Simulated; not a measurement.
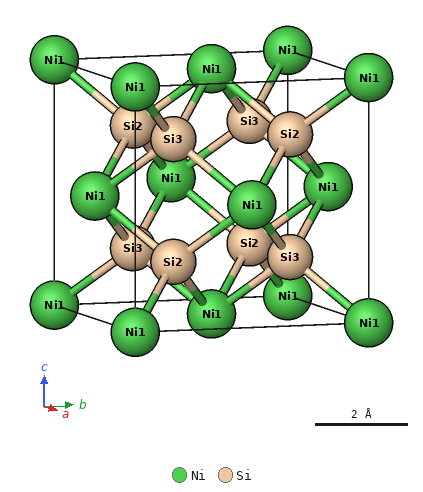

Figure 1. The structure as given in the input (ball-and-stick view of the cell 4 times as large as that of the calculation, set on its symmetry axes, seen slightly off an axis; atoms are numbered from 1 in the order of the input). An atom can appear more than once, as a periodic image. Near neighbours in the periodic cell (some may lie outside the picture): Ni has 8 Si at 2.34 Å; Si has 4 Ni at 2.34 Å.

## Two runs on NiSi$_{2}$

System: NiSi$_{2}$ (Fm-3m, 3 atoms in the cell).
Method of run 1: Kohn-Sham DFT of a periodic cell, PBE with D3(BJ), built-in PAW, spin-polarised.

The structure derives from an entry of the Crystallography Open Database. Text and figures count atoms from 1; the logs count them from 0 in places.

Input file, run 1:
```yaml
crystal:
  lattice:
    - [0.0, 2.703, 2.703]
    - [2.703, 0.0, 2.703]
    - [2.703, 2.703, 0.0]
  atoms:
    - { symbol: Ni, position: [0.0, 0.0, 0.0], spin: 1.0 }
    - { symbol: Si, position: [0.75, 0.75, 0.75] }
    - { symbol: Si, position: [0.25, 0.25, 0.25] }
hamiltonian:
  xc: pbe
  pseudopotentials: { kind: paw }
  dispersion: d3bj
magnetization:
  spin_polarized: true
kpoints:
  mp_grid: { grid: [9, 9, 9] }
scf:
  occupations: { method: fermi_dirac, width: 0.05 }
output:
  forces: true
  stress: true
relax:
  f_tol: 0.01
  max_steps: 40
  cell: { stress_tol: 0.05 }
```

Launched with:
```bash
dft run input.yaml --threads 2 --pin off --max-ram 5632MiB --backend cpu --events-out ev --progress --plain --runs-dir out
```

Hardware: 2 threads of Intel Xeon (Sapphire Rapids), 16 GiB of memory available, shared host.

Output, shortened to warnings, some set-up lines, iterations and results (run 1):
```
WARN: the starting moments were not kept: the SCF closed with an absolute magnetisation of 4.6e-7 μB, where they sum to 1 μB in size (1 site). That is at most 0.1 of that sum. Measured as dr2_m measures the in/out step, that magnetisation stands 1.8e-13 eV from none, at or under the dr2_threshold of 1.0e-7 eV: it is no larger than a step whose dr2_m would equal this threshold. The system may hold …
Basis set: ecut = 420 eV, 749 PW (Γ), exchange–correlation on 54×54×54 points (8 copies of the dense FFT grid, shifted against one another)
Symmetry: 48 space group operations
k-points: 35 of 729
Initial density: superposition of atomic densities (chi_scale 0.1, normalization cell)
[...]
SCF iter   1: F=—  HF=-7112.294182 eV  |F-HF|=—  |Δ(HF+E_count)|=         —  Δρ=6.81e-2 (↑6.81e-2 ↓3.04e-2)  dr2=1.37e0  dr2_m=5.03e-1  M=0.211 μB ∫|m|=0.638 μB  β_m=0.30  …
SCF iter   2: F=—  HF=-7112.074058 eV  |F-HF|=—  |Δ(HF+E_count)|=   2.20e-1  Δρ=5.11e-2 (↑2.39e-2 ↓5.11e-2)  dr2=1.10e0  dr2_m=3.72e-1  M=0.233 μB ∫|m|=0.475 μB  β_m=0.40  …
SCF iter   3: F=—  HF=-7113.023775 eV  |F-HF|=—  |Δ(HF+E_count)|=   9.50e-1  Δρ=3.49e-2 (↑2.41e-2 ↓3.49e-2)  dr2=5.69e-1  dr2_m=2.44e-1  M=0.206 μB ∫|m|=0.371 μB  β_m=0.34  …
SCF iter   4: F=—  HF=-7113.649460 eV  |F-HF|=—  |Δ(HF+E_count)|=   6.26e-1  Δρ=2.00e-2 (↑1.45e-2 ↓2.00e-2)  dr2=1.93e-1  dr2_m=8.78e-2  M=0.136 μB ∫|m|=0.213 μB  β_m=0.61  …
SCF iter   5: F=—  HF=-7113.657586 eV  |F-HF|=—  |Δ(HF+E_count)|=         —  Δρ=1.28e-2 (↑1.28e-2 ↓1.05e-2)  dr2=1.35e-1  dr2_m=9.48e-4  M=0.010 μB ∫|m|=0.027 μB  β_m=0.61  …
[... 36 lines ...]
SCF iter   6: F=—  HF=-7113.736065 eV  |F-HF|=—  |Δ(HF+E_count)|=  9.90e-10  Δρ=1.97e-7 (↑1.97e-7 ↓1.97e-7)  dr2=4.58e-11  dr2_m=3.01e-17  M=-0.000 μB ∫|m|=0.000 μB  β_m=0.69 …
SCF iter   7: F=—  HF=-7113.736065 eV  |F-HF|=—  |Δ(HF+E_count)|=  1.14e-10  Δρ=9.08e-8 (↑9.08e-8 ↓9.07e-8)  dr2=9.88e-12  dr2_m=2.72e-18  M=-0.000 μB ∫|m|=0.000 μB  β_m=0.85 …
SCF iter   8: F=-7113.736065 eV  HF=-7113.736065 eV  |F-HF|=1.82e-12  |Δ(HF+E_count)|=  2.36e-11  Δρ=4.38e-8 (↑4.38e-8 ↓4.38e-8)  dr2=2.28e-12  dr2_m=5.49e-19  M=-0.000 μB …
SCF 4 converged in 8 iterations: F = -7113.736065 eV  dr2 = 2.28e-12
relax step   4: F+E_penalty+E_count = -7113.73606475 eV  Δ(F+E_penalty+E_count) = +1.181e-4 eV  max|allowed force component| = 1.010e-16 eV/Å  Δτ_max = 0.0000 Å  P = +0.014 …
basis re-selected at this cell: Δ(F+E_penalty+E_count) = +1.181e-4 eV, ΔP = -0.001 GPa vs the last step (what re-selecting the basis moved, of the pressure what is left beyond the Pulay correction that the steps carried, after the strain that the cell walked since its last selection, with what the …
SCF converged after 8 iterations
Magnetization: -0.0000 μB (13.0000 up, 13.0000 down)
Absolute magnetization: 0.0000 μB (∫|ρ↑−ρ↓|, with the PAW one-centre terms)
Spin contamination: 0.0000 ħ² per cell (⟨S²⟩ above its minimum at these occupations)
Per-site moments (μB) at R_I (Å): [(6.491322358556536e-11, 0.9619507719893206), (-1.0784563481765407e-10, 0.9619507719893206), (-1.0784565843132156e-10, 0.9619507719893208)]
Free energy (F): -7113.736065 eV
Harris-Foulkes:  -7113.736065 eV  (|F-HF|=1.82e-12)
Internal energy: -7113.727808 eV  (E = F + TS)
E sigma→0 (E₀):  -7113.731937 eV
Entropy (-TS):   -0.008256 eV (-2.752 meV/atom)
Fermi energy:    13.519814 eV
--- Per-component energies (eV) ---
  E_band       = -340.322936
  E_kinetic    = 371.481392
  E_local      = -4890.953009  (includes V_loc(G=0)·N_el)
  E_nonlocal   = 679.502057
  E_hartree    = 2116.015903
  E_xc         = -199.803770
  E_vxc        = -209.187536  (∫ρ·V_xc dr)
  E_paw        = -2651.161640  (= ΣΔE_a)
  E_vpaw       = -523.198132  (= ΣTr[D̂ρ^β])
  E_aug_tail   = 0.000626  (compensation charges beyond the density's cutoff)
  E_ewald      = -2537.458135
  E_disp       = -1.351231  (pairwise vdW)
  E_smearing   = -0.008256  (= −TS)
  E_closure    = 0.000000  (closes the sum)
  Σ components = -7113.736065   (vs F -7113.736065, Δ=0.00e0)
--- Forces (eV/Å), atoms counted from 1 ---
  atom   1  Ni    -0.00000000     0.00000000     0.00000000
  atom   2  Si     0.00000000    -0.00000000    -0.00000000
  atom   3  Si     0.00000000     0.00000000     0.00000000
  max |Σ_I F_I| component: 3.70e-17 eV/Å
--- Stress (GPa, compression-positive) ---
        0.013540      -0.000000       0.000000
       -0.000000       0.013540       0.000000
       -0.000000      -0.000000       0.013540
  P = ⅓ Tr σ = 0.0135 GPa (0.135 kbar)
--- Relaxed structure (3 steps of the walk, 3 accepted, 1 SCFs on fresh bases) ---
  F+E_penalty+E_count = -7113.73606475 eV   max|allowed force component| = 1.010e-16 eV/Å   (the final SCF, on the basis selected at the relaxed cell)
[...]
```

The input of run 2 differs as follows (lines with − go, lines with + come):
```diff
-  xc: pbe
+  xc: pbesol
```

What does this change do to the results?

The total energies belong to different methods, so their difference says nothing on which is more stable or more accurate. The volume per atom goes from 13.02 to 12.69 Å³. The functional changes from PBE to PBEsol. The SCF takes 48 iterations over all geometry steps against 38.

Output, shortened to warnings, some set-up lines, iterations and results (run 2):
```
WARN: the starting moments were not kept: the SCF closed with an absolute magnetisation of 8.6e-7 μB, where they sum to 1 μB in size (1 site). That is at most 0.1 of that sum. Measured as dr2_m measures the in/out step, that magnetisation stands 5.8e-13 eV from none, at or under the dr2_threshold of 1.0e-7 eV: it is no larger than a step whose dr2_m would equal this threshold. The system may hold …
Basis set: ecut = 420 eV, 749 PW (Γ), exchange–correlation on 54×54×54 points (8 copies of the dense FFT grid, shifted against one another)
Symmetry: 48 space group operations
k-points: 35 of 729
Initial density: superposition of atomic densities (chi_scale 0.1, normalization cell)
[...]
SCF iter   1: F=—  HF=-7049.202846 eV  |F-HF|=—  |Δ(HF+E_count)|=         —  Δρ=7.40e-2 (↑7.40e-2 ↓3.04e-2)  dr2=1.65e0  dr2_m=5.22e-1  M=0.193 μB ∫|m|=0.640 μB  β_m=0.30  …
SCF iter   2: F=—  HF=-7048.790698 eV  |F-HF|=—  |Δ(HF+E_count)|=   4.12e-1  Δρ=5.22e-2 (↑2.38e-2 ↓5.22e-2)  dr2=1.18e0  dr2_m=3.80e-1  M=0.226 μB ∫|m|=0.470 μB  β_m=0.37  …
SCF iter   3: F=—  HF=-7049.664094 eV  |F-HF|=—  |Δ(HF+E_count)|=   8.73e-1  Δρ=3.71e-2 (↑2.42e-2 ↓3.71e-2)  dr2=6.45e-1  dr2_m=2.60e-1  M=0.204 μB ∫|m|=0.377 μB  β_m=0.30  …
SCF iter   4: F=—  HF=-7050.344938 eV  |F-HF|=—  |Δ(HF+E_count)|=   6.81e-1  Δρ=2.17e-2 (↑1.64e-2 ↓2.17e-2)  dr2=2.32e-1  dr2_m=1.05e-1  M=0.149 μB ∫|m|=0.230 μB  β_m=0.58  …
SCF iter   5: F=—  HF=-7050.406161 eV  |F-HF|=—  |Δ(HF+E_count)|=         —  Δρ=1.26e-2 (↑1.26e-2 ↓9.18e-3)  dr2=1.16e-1  dr2_m=1.73e-3  M=0.010 μB ∫|m|=0.024 μB  β_m=0.58  …
[... 48 lines ...]
SCF iter   7: F=—  HF=-7050.508331 eV  |F-HF|=—  |Δ(HF+E_count)|=  6.05e-10  Δρ=1.59e-7 (↑1.59e-7 ↓1.56e-7)  dr2=3.05e-11  dr2_m=8.07e-16  M=-0.000 μB ∫|m|=0.000 μB  β_m=0.82 …
SCF iter   8: F=—  HF=-7050.508331 eV  |F-HF|=—  |Δ(HF+E_count)|=  4.37e-11  Δρ=2.04e-8 (↑1.98e-8 ↓2.04e-8)  dr2=3.65e-13  dr2_m=3.13e-17  M=-0.000 μB ∫|m|=0.000 μB  β_m=0.91 …
SCF iter   9: F=-7050.508331 eV  HF=-7050.508331 eV  |F-HF|=1.82e-12  |Δ(HF+E_count)|=  9.09e-13  Δρ=6.03e-9 (↑6.03e-9 ↓5.64e-9)  dr2=3.82e-14  dr2_m=1.46e-17  M=-0.000 μB …
SCF 5 converged in 9 iterations: F = -7050.508331 eV  dr2 = 3.82e-14
relax step   5: F+E_penalty+E_count = -7050.50833107 eV  Δ(F+E_penalty+E_count) = +4.078e-4 eV  max|allowed force component| = 7.401e-17 eV/Å  Δτ_max = 0.0000 Å  P = -0.006 …
basis re-selected at this cell: Δ(F+E_penalty+E_count) = +4.078e-4 eV, ΔP = -0.006 GPa vs the last step (what re-selecting the basis moved, of the pressure what is left beyond the Pulay correction that the steps carried, after the strain that the cell walked since its last selection, with what the …
SCF converged after 9 iterations
Magnetization: -0.0000 μB (13.0000 up, 13.0000 down)
Absolute magnetization: 0.0000 μB (∫|ρ↑−ρ↓|, with the PAW one-centre terms)
Spin contamination: 0.0000 ħ² per cell (⟨S²⟩ above its minimum at these occupations)
Per-site moments (μB) at R_I (Å): [(-1.176187312223564e-9, 0.953953375941663), (-1.1993236878162663e-11, 0.953953375941663), (-1.1993322016178527e-11, 0.9539533759416634)]
Free energy (F): -7050.508331 eV
Harris-Foulkes:  -7050.508331 eV  (|F-HF|=1.82e-12)
Internal energy: -7050.499168 eV  (E = F + TS)
E sigma→0 (E₀):  -7050.503750 eV
Entropy (-TS):   -0.009163 eV (-3.054 meV/atom)
Fermi energy:    13.874946 eV
--- Per-component energies (eV) ---
  E_band       = -333.244066
  E_kinetic    = 373.554764
  E_local      = -4858.006922  (includes V_loc(G=0)·N_el)
  E_nonlocal   = 680.546016
  E_hartree    = 2101.093898
  E_xc         = -199.419409
  E_vxc        = -210.434834  (∫ρ·V_xc dr)
  E_paw        = -2588.589549  (= ΣΔE_a)
  E_vpaw       = -521.091393  (= ΣTr[D̂ρ^β])
  E_aug_tail   = 0.000524  (compensation charges beyond the density's cutoff)
  E_ewald      = -2558.730724
  E_disp       = -1.208178  (pairwise vdW)
  E_core_change = 0.260410  (= ΣΔE_core)
  E_smearing   = -0.009163  (= −TS)
  E_closure    = -0.000000  (closes the sum)
  Σ components = -7050.508331   (vs F -7050.508331, Δ=0.00e0)
--- Forces (eV/Å), atoms counted from 1 ---
  atom   1  Ni     0.00000000    -0.00000000     0.00000000
  atom   2  Si     0.00000000    -0.00000000     0.00000000
  atom   3  Si     0.00000000    -0.00000000     0.00000000
  max |Σ_I F_I| component: 1.11e-16 eV/Å
--- Stress (GPa, compression-positive) ---
       -0.005813      -0.000000       0.000000
       -0.000000      -0.005813      -0.000000
        0.000000      -0.000000      -0.005813
  P = ⅓ Tr σ = -0.0058 GPa (-0.058 kbar)
--- Relaxed structure (4 steps of the walk, 4 accepted, 1 SCFs on fresh bases) ---
[...]
```

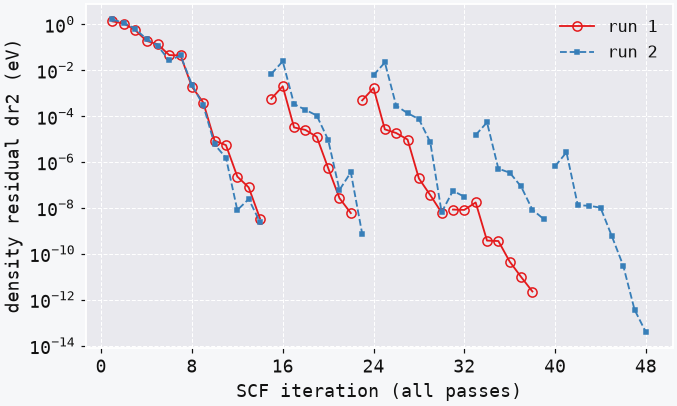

Figure 2. Convergence of the two runs: density residual dr2 against the SCF iteration. A break in a curve parts two SCF passes. Run 1 takes 38 iterations in all, and run 2 takes 48.

The two runs side by side:

```csv
quantity,run 1,run 2
outcome,converged,converged
free energy per atom (eV),−2371.2454,−2350.1694
"energy per atom, smearing taken to zero (eV)",−2371.2440,−2350.1679
net moment of the cell (μB),0.00,0.00
absolute moment of the cell (μB),0.00,0.00
pressure (GPa),0.01,−0.01
volume per atom (Å³),13.02,12.69
largest force (eV/Å),0.000,0.000
SCF iterations,38,48
irreducible k-points,35,35
wall time (shared host),6.3 s,7.5 s
```

For both runs: Warnings: starting moments were lost or changed.
